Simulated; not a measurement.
BaWO4

Input

```
crystal:
  lattice:
    - [-2.7410052288, 2.7410052288, 5.9903854485]
    - [2.7410052288, -2.7410052288, 5.9903854485]
    - [2.7410052288, 2.7410052288, -5.9903854485]
  atoms:
    - { symbol: Ba, position: [0.25, 0.75, 0.5] }
    - { symbol: Ba, position: [0.5, 0.5, 0.0] }
    - { symbol: W, position: [0.75, 0.25, 0.5] }
    - { symbol: W, position: [0.0, 0.0, 0.0] }
    - { symbol: O, position: [0.1432870032, 0.0610401611, 0.3711514258] }
    - { symbol: O, position: [0.6898887353, 0.7721355774, 0.6288485742] }
    - { symbol: O, position: [0.0601112647, 0.4778644226, 0.8711514258] }
    - { symbol: O, position: [0.5221355774, 0.3932870032, 0.5822468421] }
    - { symbol: O, position: [0.2278644226, 0.8567129968, 0.9177531579] }
    - { symbol: O, position: [0.938959839, 0.3101112647, 0.0822468421] }
    - { symbol: O, position: [0.811040161, 0.9398887353, 0.4177531579] }
    - { symbol: O, position: [0.6067129968, 0.188959839, 0.1288485742] }
basis:
  ecutwfc: 420
kpoints:
  mp_grid: { grid: [6, 6, 6] }
hamiltonian:
  xc: pbesol
scf:
  occupations: { method: fixed }
output:
  forces: true
  stress: true
  eigenvalues: true
  write_density: true
  write_potential: true
  elf: true
  volumetric_format: npy
relax:
  adjacent_minimum: "off"
  f_tol: 0.002
  max_steps: 60
  cell: { stress_tol: 0.02, p_target: 6.9 }
```

Run with:

```sh
dft run input.yaml --threads 4 --pin off --max-ram 10240MiB --backend cpu --events-out ev --progress --plain --runs-dir out
```

Below, planes, directions and counts refer to the conventional cell (a = 5.48 Å, b = 5.48 Å, c = 11.97 Å, α = 90.00°, β = 90.00°, γ = 90.00°).

Space group I4₁/a; a structure from a database of computed crystals, not necessarily the ambient phase; computed pressure about 7 GPa in this cell.

Theory: DFT PBEsol, scalar-relativistic, plane waves, PAW.

Q: Predict the valence pseudo-density and electron localisation function between the atoms.

A: W–O (1.78 Å): ρ at the midpoint is about 1.6 e/Å³; the ELF peaks at about 0.75 in the valence shell of O, 0.5 Å from its nucleus, and drops to about 0.30 between the two atoms.
Ba–O (2.62 Å): the density is about 0.29 e/Å³ at the midpoint, with its minimum of 0.25 e/Å³ about 1.4 Å from Ba; the ELF is about 0.20 at the midpoint; a largely ionic contact.

Q: Does the calculation give a band gap?

A: It is gapped, with a Kohn–Sham gap of 4.7 eV on the k-point mesh, an upper bound to the gap of this method.

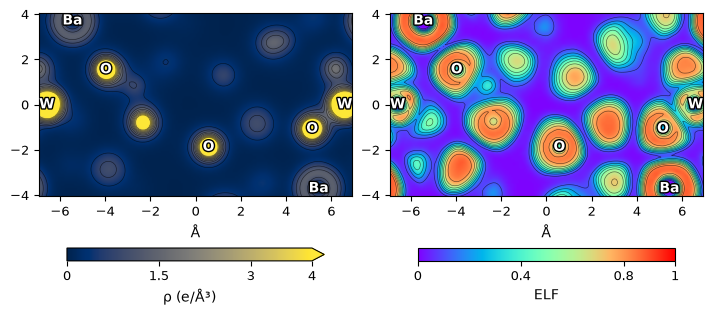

Computed valence pseudo-density and electron localisation function on the (111) plane of the conventional cell, in this order. Atoms just off the plane (Ba, 0.9 Å away, W, 0.9 Å away and O, 0.3 Å away) can leave unmarked features too.

In a PAW calculation such maps are meaningful between the atoms, not at the nuclei.

The PBEsol cell relaxation behind this (12 atoms in its input) took 72 s of wall time on 4 threads of Intel Xeon at 2.5 GHz (Skylake/Cascade Lake), with a peak memory of 0.82 GiB. The host was shared, so the time is rough. The program was a development build.
